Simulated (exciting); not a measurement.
Input of the run:

```xml
<input>
  <title>MoP</title>
  <structure speciespath="./" tshift="false">
    <crystal scale="1">
      <basevect>6.090587299669 0.000000000000 0.000000000000</basevect>
      <basevect>-3.045293649834 5.274603325485 0.000000000000</basevect>
      <basevect>0.000000000000 0.000000000000 6.030116063681</basevect>
    </crystal>
    <species speciesfile="Mo.xml" rmt="2.3">
      <atom coord="0.000000000000 0.000000000000 0.000000000000"/>
    </species>
    <species speciesfile="P.xml" rmt="2">
      <atom coord="0.333333333300 0.666666666700 0.500000000000"/>
    </species>
  </structure>
  <groundstate do="fromscratch" ngridk="7 7 6" rgkmax="7.8" gmaxvr="14" lmaxapw="10" lmaxmat="10" lmaxvr="8" xctype="LDA_PW" stype="Fermi Dirac" swidth="0.00183747" nempty="50" ValenceRelativity="iora*" epsengy="1e-05" epspot="1e-05" maxscl="60" outputlevel="normal">
    <spin spinorb="true"/>
  </groundstate>
  <properties>
    <bandstructure>
      <plot1d>
        <path steps="80">
          <point coord="0 0 0" label="G"/>
          <point coord="0.5 0 0" label="M"/>
          <point coord="0.3333333333 0.3333333333 0" label="K"/>
          <point coord="0 0 0" label="G"/>
          <point coord="0 0 0.5" label="A"/>
          <point coord="0.5 0 0.5" label="L"/>
          <point coord="0.3333333333 0.3333333333 0.5" label="H"/>
          <point coord="0 0 0.5" label="A" breakafter="true"/>
          <point coord="0.5 0 0.5" label="L"/>
          <point coord="0.5 0 0" label="M" breakafter="true"/>
          <point coord="0.3333333333 0.3333333333 0" label="K"/>
          <point coord="0.3333333333 0.3333333333 0.5" label="H"/>
        </path>
      </plot1d>
    </bandstructure>
    <dos nwdos="300" winddos="-0.6 0.5" inttype="tetra" ngrdos="100" nsmdos="0"/>
    <chargedensityplot>
      <plot3d>
        <box grid="17 17 16">
          <origin coord="0 0 0"/>
          <point coord="1 0 0"/>
          <point coord="0 1 0"/>
          <point coord="0 0 1"/>
        </box>
      </plot3d>
    </chargedensityplot>
    <elfplot>
      <plot3d>
        <box grid="17 17 16">
          <origin coord="0 0 0"/>
          <point coord="1 0 0"/>
          <point coord="0 1 0"/>
          <point coord="0 0 1"/>
        </box>
      </plot3d>
    </elfplot>
    <exccplot>
      <plot3d>
        <box grid="17 17 16">
          <origin coord="0 0 0"/>
          <point coord="1 0 0"/>
          <point coord="0 1 0"/>
          <point coord="0 0 1"/>
        </box>
      </plot3d>
    </exccplot>
  </properties>
</input>
```

System: MoP, space group P-6m2 (No. 187), 2 atoms in the cell.

Method: LDA, all-electron LAPW+lo, shipped species files, valence relativity iora*, spin-orbit coupling, no magnetisation, 7×7×6 k mesh, Fermi-Dirac smearing of 0.05 eV (exciting).

Predict the main features of the band structure and density of states. The path is Γ–M–K–Γ–A–L–H–A|L–M|K–H.

A metal: 4 spinor bands cross the Fermi level along this path (the two partners of a degenerate pair count as two). Bands cross the Fermi level on Γ–M, M–K, K–Γ, Γ–A, A–L, H–A, L–M and K–H, and not on L–H. At M the nearest levels lie 0.34 eV below and 1.79 eV above the Fermi level. The density of states at the Fermi level is about 0.87 per eV and cell (mean within 0.25 eV), or 0.44 per atom.

The k mesh is thin for a metal, so its Fermi level is uncertain by some hundredths of an eV. The k mesh is thin for a density of states, so fine features aren't converged. Bands are joined in order of energy, so crossings between the computed points show as kinks or gaps.

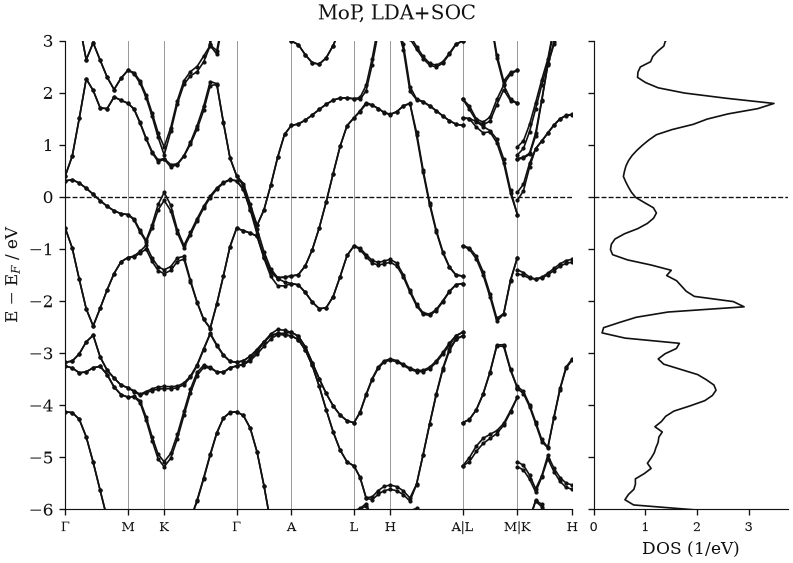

Band structure and density of states. Energies are counted from the Fermi level.

The LDA band structure with spin-orbit coupling behind this (2 atoms in its input) took 5.7 min of wall time on one thread of Arm Neoverse V1. The command was `OMP_NUM_THREADS=1 exciting_smp`. The host was shared with other jobs.
